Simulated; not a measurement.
## MgO: 9 runs along one coordinate

System: MgO (4 atoms in the cell).
Method: DFT PBEsol, scalar-relativistic, plane waves, PAW, no spin polarisation.

The 9 runs differ only in the geometry, by a shift of atoms along one path in a fixed cell. The shift s is measured from run 5: Mg1 moves along the Cartesian direction (0.00, 0.00, 1.00), and Mg2 with it in fixed proportion. The structure derives from a Materials Project entry.

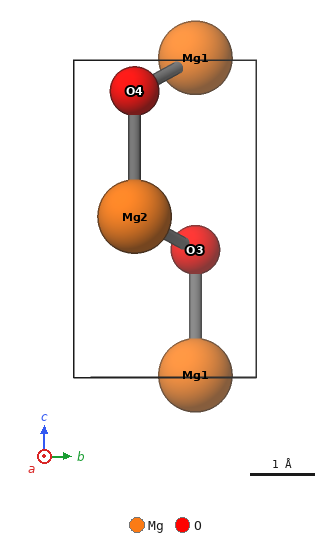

Figure 1. The structure of run 5 (ball-and-stick view of the cell of the calculation, along the a axis; atoms are numbered from 1 in the order of the input).

## Input of run 5
```yaml
crystal:
  lattice:
    - [3.3077869865, 0.0, 0.0]
    - [-1.6538934933, 2.8646275606, 0.0]
    - [0.0, 0.0, 4.98288167]
  atoms:
    - { symbol: Mg, position: [0.3333333333, 0.6666666667, 0.0071769171] }
    - { symbol: Mg, position: [0.6666666667, 0.3333333333, 0.5071769171] }
    - { symbol: O, position: [0.3333333333, 0.6666666667, 0.40244026] }
    - { symbol: O, position: [0.6666666667, 0.3333333333, 0.90244026] }
basis:
  ecutwfc: 420
kpoints:
  mp_grid: { grid: [9, 9, 6] }
hamiltonian:
  xc: pbesol
scf:
  occupations: { method: gaussian, width: 0.05 }
output:
  forces: true
  stress: true
  eigenvalues: true
```

Lattice vectors (Å) and fractional positions of run 5:
```
   3.307787    0.000000    0.000000
  -1.653893    2.864628    0.000000
   0.000000    0.000000    4.982882
Mg  0.333333  0.666667  0.007177
Mg  0.666667  0.333333  0.507177
O   0.333333  0.666667  0.402440
O   0.666667  0.333333  0.902440
```

Run 8 differs from it as follows:
```diff
-    - { symbol: Mg, position: [0.3333333333, 0.6666666667, 0.0071769171] }
-    - { symbol: Mg, position: [0.6666666667, 0.3333333333, 0.5071769171] }
+    - { symbol: Mg, position: [0.3333333333, 0.6666666667, 0.01971986] }
+    - { symbol: Mg, position: [0.6666666667, 0.3333333333, 0.51971986] }
```

## Results, with one run withheld

```tsv
run	shift s of Mg1 (Å)	free energy per atom, from the lowest run given (meV)	pressure (GPa)	gap on the mesh (eV)	force along the path (eV/Å)
1	−0.1250	12.11	0.21	3.20	0.901
2	−0.1000	6.93	0.17	3.23	0.749
3	−0.0750	2.84	0.17	3.27	0.554
4	−0.0500	0.11	0.22	3.31	0.311
5	0.0000	0.00	0.55	3.38	−0.332
6	0.0250	3.33	0.84	3.42	−0.743
7	0.0500	9.43	1.22	3.45	−1.223
8	0.0625	?	?	?	?
9	0.0750	18.77	1.73	3.48	−1.778
```

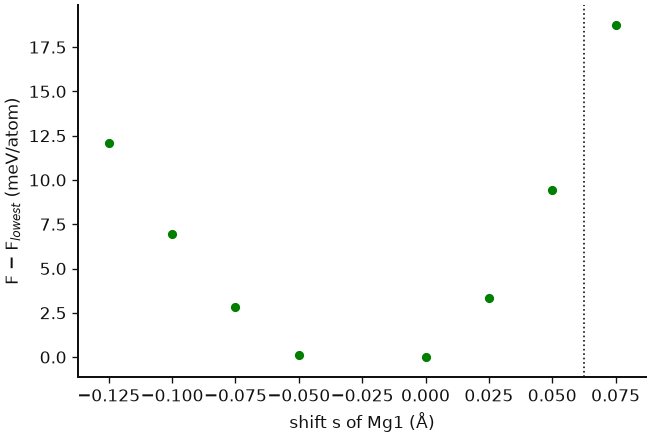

Figure 2. Free energy per atom of the runs given; the dotted line marks run 8.

What should run 8 give?

A cubic polynomial in the coordinate, fitted to the 8 runs given, misses them by at most 0.05 meV per atom. With x = s + 0.0250, it reads F = −1.0051 − 4.6145 x + 1641.6 x² + 3790.4 x³ (meV per atom). At run 8 it gives 13.70 meV per atom, and the run itself gives 13.67. The slope of the fit gives a force −dF/ds of −1.479 eV/Å along the path (summed over the atoms that move), and the printed forces give −1.491 eV/Å. The fit has its minimum at s = −0.0236 Å. The gap on the mesh goes, without turning, from 3.20 eV in run 1 to 3.48 eV in run 9; run 8 has 3.47 eV. These are gaps of this functional on this mesh, which can miss the band edges; they aren't the measured gap.

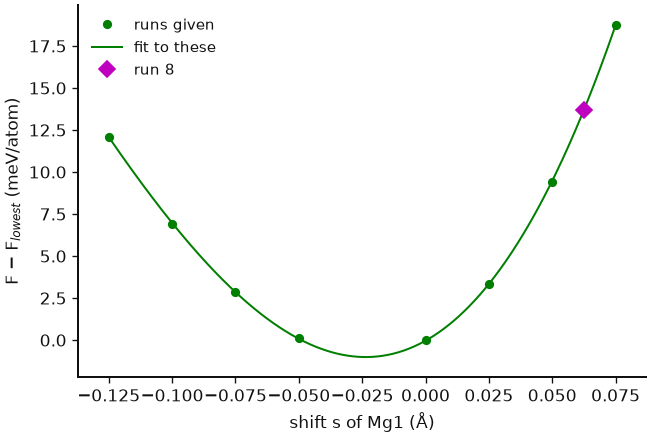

Figure 3. The fit and the withheld run.

## Output, shortened to warnings, some set-up lines, iterations and results (run 8)
```
Basis set: ecut = 420 eV, 929 PW (Γ), exchange–correlation on 48×48×72 points (8 copies of the dense FFT grid, shifted against one another)
Symmetry: 12 space group operations
k-points: 48 of 486 (time reversal used)
Initial density: superposition of atomic densities (neutral atoms: chi_scale 0, normalization atom), corrected by the library's trained network
[...]
SCF iter   1: F=—  HF=-4951.241715 eV  |F-HF|=—  |Δ(HF+E_count)|=         —  Δρ=1.40e-2  dr2=8.02e-2  ethr=1.77e-3  ⟨swp⟩=5.8  Hψ=4523  notcnv=0
SCF iter   2: F=—  HF=-4951.219692 eV  |F-HF|=—  |Δ(HF+E_count)|=   2.20e-2  Δρ=2.81e-3  dr2=1.41e-3  ethr=2.51e-4  ⟨swp⟩=2.0  Hψ=1787  notcnv=0
SCF iter   3: F=—  HF=-4951.219357 eV  |F-HF|=—  |Δ(HF+E_count)|=   3.34e-4  Δρ=1.05e-3  dr2=3.76e-4  ethr=4.39e-6  ⟨swp⟩=2.9  Hψ=1713  notcnv=0
SCF iter   4: F=—  HF=-4951.219377 eV  |F-HF|=—  |Δ(HF+E_count)|=   1.95e-5  Δρ=2.80e-4  dr2=3.87e-5  ethr=1.18e-6  ⟨swp⟩=2.0  Hψ=1671  notcnv=0
SCF iter   5: F=—  HF=-4951.219484 eV  |F-HF|=—  |Δ(HF+E_count)|=   1.08e-4  Δρ=3.97e-5  dr2=7.97e-7  ethr=1.21e-7  ⟨swp⟩=2.3  Hψ=1322  notcnv=0
SCF iter   6: F=-4951.219485 eV  HF=-4951.219485 eV  |F-HF|=8.68e-9  |Δ(HF+E_count)|=   7.92e-7  Δρ=4.39e-6  dr2=9.10e-9  ethr=3.13e-10  ⟨swp⟩=5.3  Hψ=4223  notcnv=0
SCF 1 converged in 6 iterations: F = -4951.219485 eV  dr2 = 9.10e-9
SCF converged after 6 iterations
Free energy (F): -4951.219485 eV
Harris-Foulkes:  -4951.219485 eV  (|F-HF|=8.68e-9)
Internal energy: -4951.219485 eV  (E = F + TS)
E sigma→0 (E₀):  -4951.219485 eV
Fermi energy:    6.553347 eV
--- Per-component energies (eV) ---
  E_band       = -667.895375
  E_kinetic    = 507.338732
  E_local      = -3734.262534  (includes V_loc(G=0)·N_el)
  E_nonlocal   = 288.089248
  E_hartree    = 1329.111989
  E_xc         = -206.312178
  E_vxc        = -265.712240  (∫ρ·V_xc dr)
  E_paw        = -865.768301  (= ΣΔE_a)
  E_vpaw       = -121.581504  (= ΣTr[D̂ρ^β])
  E_aug_tail   = 0.004945  (compensation charges beyond the density's cutoff)
  E_ewald      = -2269.609686
  E_core_change = 0.188300  (= ΣΔE_core)
  E_smearing   = -0.000000  (= −TS)
  E_closure    = 0.000000  (closes the sum)
  Σ components = -4951.219485   (vs F -4951.219485, Δ=0.00e0)
--- Forces (eV/Å), atoms counted from 1 ---
  atom   1  Mg    -0.00000000     0.00000000    -0.74540133
  atom   2  Mg    -0.00000000    -0.00000000    -0.74540133
  atom   3  O      0.00000000     0.00000000     0.74541139
  atom   4  O      0.00000000    -0.00000000     0.74541139
  max |Σ_I F_I| component: 2.01e-5 eV/Å
--- Stress (GPa, compression-positive) ---
       -2.083896       0.000000       0.000000
        0.000000      -2.083896      -0.000000
        0.000000      -0.000000       8.547993
  P = ⅓ Tr σ = 1.4601 GPa (14.601 kbar)
```

Time and hardware: 9 timed runs behind this (PBEsol single point; inputs of 4 atoms) took 1.3 to 1.4 s of wall time each (median 1.4 s), on one thread (processor not recorded). The program was a development build.
